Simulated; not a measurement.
# Al (P6_3/mmc): reference runs

How does Al come out in PBEsol? The cell is run as given and disturbed.

Program: an electronic-structure code. These are calculated values, not measurements. Logs are shortened: lines on timing, memory, paths and dates and some standing lists are left out, and cuts for length are marked.

**1. The structure**

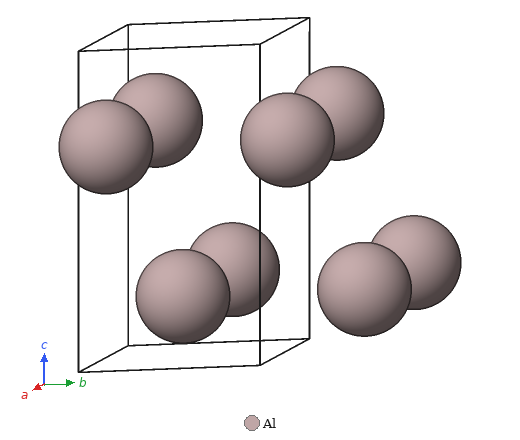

The structure, seen slightly off an axis (aluminium light grey).

This isn't the form of Al at room conditions, which is fcc.

**2. Single point, PBEsol**

input.yaml reads:

```yaml
crystal:
  lattice:
    - [2.8124553515, 0.0, 0.0]
    - [-1.4062276757, 2.4356577814, 0.0]
    - [0.0, 0.0, 4.86685]
  atoms:
    - { symbol: Al, position: [0.3333333333, 0.6666666667, 0.25] }
    - { symbol: Al, position: [0.6666666667, 0.3333333333, 0.75] }
hamiltonian:
  xc: pbesol
  pseudopotentials: { kind: paw }
kpoints:
  mp_grid: { grid: [11, 11, 6] }
scf:
  occupations: { method: fermi_dirac, width: 0.05 }
output:
  forces: true
  stress: true
  eigenvalues: true
```

Potentials or basis: built-in PAW.

On the command line:

```sh
$ dft run input.yaml --threads 2 --pin off --max-ram 5632MiB --backend cpu --events-out ev --progress --plain --runs-dir out
```

Standard output:

```text
Warning: RAYON_NUM_THREADS=2 ignored (pool sized by the plan → 2); use --threads N
Engine: dft, x86_64-unknown-linux-gnu
Pseudopotentials: kind: paw
Pseudopotential: Al, paw, valence charge 3, recommended cutoff 420 eV (normal), Al.paw
Functional definition: PBEsol
  exchange = pbesol_x
  correlation = pbesol_c
Crystal: 2 atoms, lattice volume = 33.339 Å³
Basis set: ecut = 420 eV, 665 PW (Γ), exchange–correlation on 40×40×72 points (8 copies of the dense FFT grid, shifted against one another)
Bands: 7, of which v1, the nominal top of the filled ones, is band 3 counted from 1 (2 counted from 0)
Symmetry: 24 space group operations
Space group: P63/mmc (ITA 194), of the structure as read, at distance tolerance 3.2e-5 Å
k-points: 64 of 726
Non-local potential: Al, projectors of the file, l = 0: 2, l = 1: 2, l = 2: 1
PAW form: soft (Blöchl's): semilocal exchange-correlation on the pseudo side does not see the compensation charge
PAW frozen core: Al, regenerated for the run's functional, and the local potential with it (the file was generated under x = pbe(κ = 0.804, μ = 0.2195149727645171), c = pbe(β = 0.06672455060314922))
PAW one-centre angular grid: Al, 110 points (default); XC on 64 Gauss nodes
Initial density: superposition of atomic densities (neutral atoms: chi_scale 0, normalization atom), corrected by the library's trained network
Initial wavefunctions: pseudopotential atomic-orbital guess
Functional: x = pbesol(κ = 0.804, μ = 0.12345679012345678), c = pbesol(β = 0.046)
SCF iter   1: F=—  HF=-1049.035630 eV  |F-HF|=—  |Δ(HF+E_count)|=         —  Δρ=1.71e-3  dr2=1.06e-3  ethr=1.77e-3  ⟨swp⟩=5.5  Hψ=3795  notcnv=0
preconditioner: auto → none  [insulator: Δε(μ)=0.209 eV  Ē_g=8.966 eV  σ=0.050 eV  W_gap=0.74  n_scr=2 (ndim 8)  ℏωp=15.8 eV  f_vac=0.000  D(μ)=0.49/eV (n_scr^D=2)  ε∞_Penn≈4.1]
SCF iter   2: F=—  HF=-1049.035440 eV  |F-HF|=—  |Δ(HF+E_count)|=   1.90e-4  Δρ=7.01e-4  dr2=1.58e-4  ethr=1.76e-5  ⟨swp⟩=1.3  Hψ=986  notcnv=0
SCF iter   3: F=—  HF=-1049.035406 eV  |F-HF|=—  |Δ(HF+E_count)|=   3.41e-5  Δρ=5.88e-5  dr2=4.59e-7  ethr=2.64e-6  ⟨swp⟩=1.5  Hψ=515  notcnv=0
SCF iter   4: F=—  HF=-1049.035425 eV  |F-HF|=—  |Δ(HF+E_count)|=   1.90e-5  Δρ=6.58e-6  dr2=8.27e-9  ethr=7.65e-9  ⟨swp⟩=1.9  Hψ=560  notcnv=0
iter 5 did not close the SCF: its close was put off for the readings that it lacked (scf_convergence_deferred on its scf_iter line)
SCF iter   5: F=-1049.035425 eV  HF=-1049.035425 eV  |F-HF|=1.91e-11  |Δ(HF+E_count)|=   2.15e-9  Δρ=4.18e-7  dr2=5.48e-11  ethr=1.38e-10  ⟨swp⟩=1.5  Hψ=527  notcnv=0
SCF iter   6: F=-1049.035425 eV  HF=-1049.035425 eV  |F-HF|=2.27e-13  |Δ(HF+E_count)|=  7.96e-12  Δρ=3.64e-8  dr2=3.47e-13  ethr=1.00e-12  ⟨swp⟩=1.5  Hψ=1576  notcnv=0
SCF 1 converged in 6 iterations: F = -1049.035425 eV  dr2 = 3.47e-13
SCF converged after 6 iterations
Free energy (F): -1049.035425 eV
Harris-Foulkes:  -1049.035425 eV  (|F-HF|=2.27e-13)
Internal energy: -1049.030882 eV  (E = F + TS)
E sigma→0 (E₀):  -1049.033154 eV
Entropy (-TS):   -0.004543 eV (-2.271 meV/atom)
Fermi energy:    7.794242 eV
--- Per-component energies (eV) ---
  E_band       = 20.316143
  E_kinetic    = 45.309689
  E_local      = 19.051306  (includes V_loc(G=0)·N_el)
  E_nonlocal   = 20.870302
  E_hartree    = 0.209968
  E_xc         = -78.671814
  E_vxc        = -58.130264  (∫ρ·V_xc dr)
  E_paw        = -909.384211  (= ΣΔE_a)
  E_vpaw       = -7.204822  (= ΣTr[D̂ρ^β])
  E_aug_tail   = -0.000005  (compensation charges beyond the density's cutoff)
  E_ewald      = -146.454395
  E_core_change = 0.038278  (= ΣΔE_core)
  E_smearing   = -0.004543  (= −TS)
  E_closure    = 0.000000  (closes the sum)
  Σ components = -1049.035425   (vs F -1049.035425, Δ=0.00e0)
--- Forces (eV/Å), atoms counted from 1 ---
  atom   1  Al    -0.00000000    -0.00000000    -0.00000000
  atom   2  Al     0.00000000     0.00000000     0.00000000
  max |Σ_I F_I| component: 1.16e-18 eV/Å
--- Stress (GPa, compression-positive) ---
        0.189762      -0.000000      -0.000000
       -0.000000       0.189762      -0.000000
       -0.000000      -0.000000      -4.384835
  P = ⅓ Tr σ = -1.3351 GPa (-13.351 kbar)
--- Band table (eV; the first three rows and the last of 64) ---
  k-point 0: bands = ["-3.2791", "2.7159", "2.9524", "18.8489", "19.1680", "19.1680", "19.3567"]
  k-point 1: bands = ["-3.1059", "0.9887", "4.9873", "16.2551", "19.2977", "19.2977", "19.4971"]
  k-point 2: bands = ["-2.5876", "-0.5329", "7.4304", "13.1203", "19.6757", "19.6757", "19.8921"]
  k-point 63: bands = ["5.2208", "5.2208", "5.9794", "5.9794", "7.9563", "7.9563", "16.6927"]
```

Run time: 0.68 s. Hardware: 2 threads of AMD EPYC 7R13 (Zen 3), shared host; peak memory 0.32 GiB.

Results:

| Property | Result |
| --- | --- |
| Free energy | -1049.0354 eV |
| Pressure | -1.3 GPa |
| Band gap on the k mesh | none (metal or under the smearing width) |

Stress tensor (GPa, compression positive):
```
 0.19  0.00  0.00
 0.00  0.19  0.00
 0.00  0.00 -4.38
```

**3. Single point, PBEsol (atoms moved at random, drawn with an rms of 0.05 Å)**

input.yaml, as its differences from that of step 2:

```diff
@@ -6,4 +6,4 @@
   atoms:
-    - { symbol: Al, position: [0.3333333333, 0.6666666667, 0.25] }
-    - { symbol: Al, position: [0.6666666667, 0.3333333333, 0.75] }
+    - { symbol: Al, position: [0.314418, 0.646969, 0.2454] }
+    - { symbol: Al, position: [0.669791, 0.33912, 0.753178] }
 hamiltonian:
@@ -19 +19,5 @@
   eigenvalues: true
+  write_density: true
+  write_potential: true
+  elf: true
+  volumetric_format: npy
```

Potentials or basis: built-in PAW.

On the command line:

```sh
$ dft run input.yaml --threads 2 --pin off --max-ram 5632MiB --backend cpu --events-out ev --progress --plain --runs-dir out
```

It took 2.8 s on 2 threads of AMD EPYC 7R13 (Zen 3), shared host; peak memory 0.41 GiB.

Results (log left out):

| Quantity | Value |
| --- | --- |
| Free energy | -1049.0314 eV |
| Pressure | -1.2 GPa |
| Largest force | 0.133 eV/Å |
| Band gap on the k mesh | none (metal or under the smearing width) |

Forces in eV/Å, atoms in the order of the input:
```
Al   0.023  0.046  0.123
Al  -0.023 -0.046 -0.123
```

Stress tensor (GPa, compression positive):
```
 0.31  0.02  0.03
 0.02  0.22  0.06
 0.03  0.06 -4.28
```

Levels at points of the mesh, in eV from the Fermi level:
| k point | band 1 | band 2 | band 3 | band 4 | band 5 | band 6 |
| --- | --- | --- | --- | --- | --- | --- |
| (0.00, 0.00, 0.00) | -11.07 | -5.07 | -4.83 | 11.01 | 11.37 | 11.45 |
| (0.00, 0.00, -0.50) | -9.61 | -9.42 | 2.31 | 2.42 | 12.31 | 12.32 |

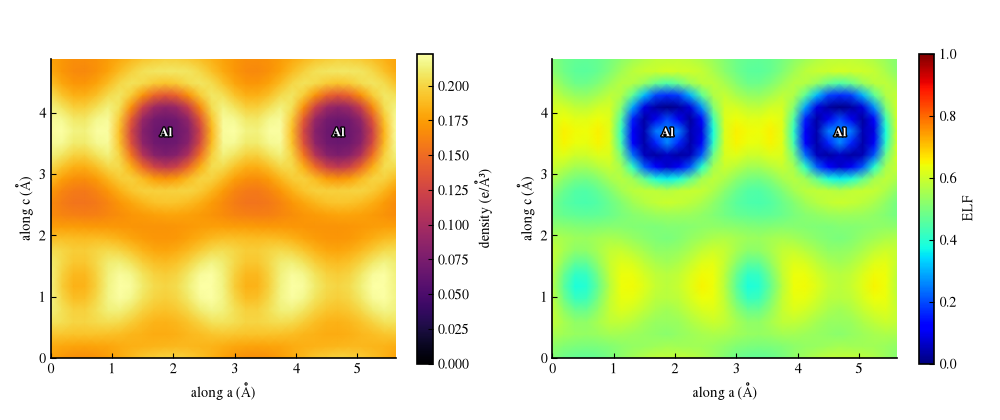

Density (left) and ELF (right) in the ac plane at y = 0.339 (fractional), which holds Al. Only atoms in the plane are labelled. Both are smooth PAW fields of the valence electrons: close to the nuclei they are not physical.

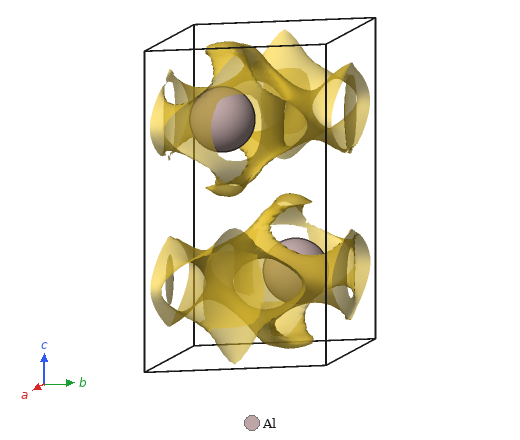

Surface of ELF = 0.59, just under the lower of the main maxima, in one cell; it is cut at the cell's faces.

ELF peaks at 0.67 on the Al–Al line, 1.1 Å from Al; 0.65 beside Al, off the lines to its neighbours, 1.1 Å from Al; 0.61 in the shell around Al, 1.1 Å from Al.
